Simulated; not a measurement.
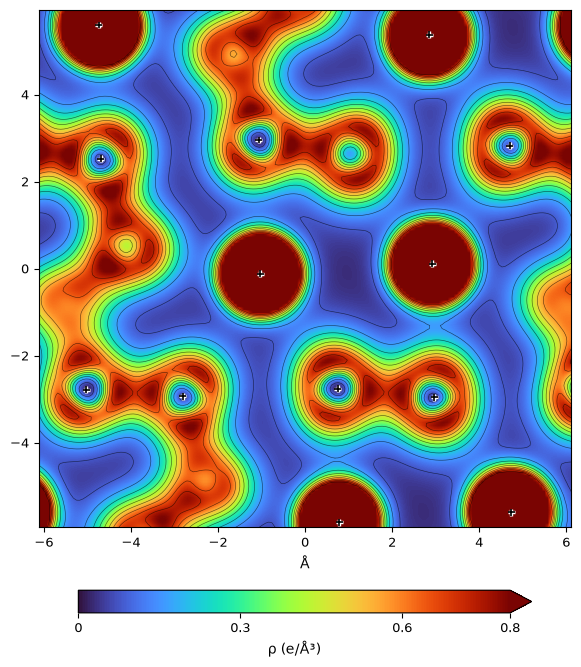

The valence pseudo-density on a plane through atoms (crosses mark nuclei in the plane).

These are results of DFT, PBE, plane-wave PAW, default files, scalar-relativistic, not measurements.

Candidates:
A. BH$_{3}$, a = 4.29 Å, b = 6.19 Å, c = 6.19 Å, α = 90.00°, β = 116.54°, γ = 90.00°. Space group P2₁/c; a structure from a database of computed crystals, not necessarily the ambient phase.
B. SrP$_{3}$, a = 11.54 Å, b = 7.44 Å, c = 8.62 Å, α = 90.00°, β = 103.87°, γ = 90.00°. Space group C2/m; a structure from a database of computed crystals, not necessarily the ambient phase; not relaxed (largest force 0.3 eV/Å).
C. Si, a = 3.79 Å, b = 3.79 Å, c = 12.71 Å, α = 90.00°, β = 90.00°, γ = 120.00°. Space group P6₃/mmc; computed pressure about 3 GPa in this cell.

Which system is this?

Answer. Candidate B: SrP$_{3}$ on the (011) plane of the conventional cell, which holds Sr and P. Sr–P (3.08 Å): ρ at the midpoint is about 0.14 e/Å³. P–P (2.23 Å): the density is about 0.72 e/Å³ at the midpoint.

Time and hardware: 3 timed runs behind this (inputs of 8 to 16 atoms) needed 12 s to 1.8 min of wall time each, on one thread of Arm Neoverse V2. Launch command: `dft run input.yaml --threads 1 --pin off --max-ram 2560MiB --backend cpu --events-out ev --progress --plain --runs-dir out`. The hosts were shared, and the program was a development build.
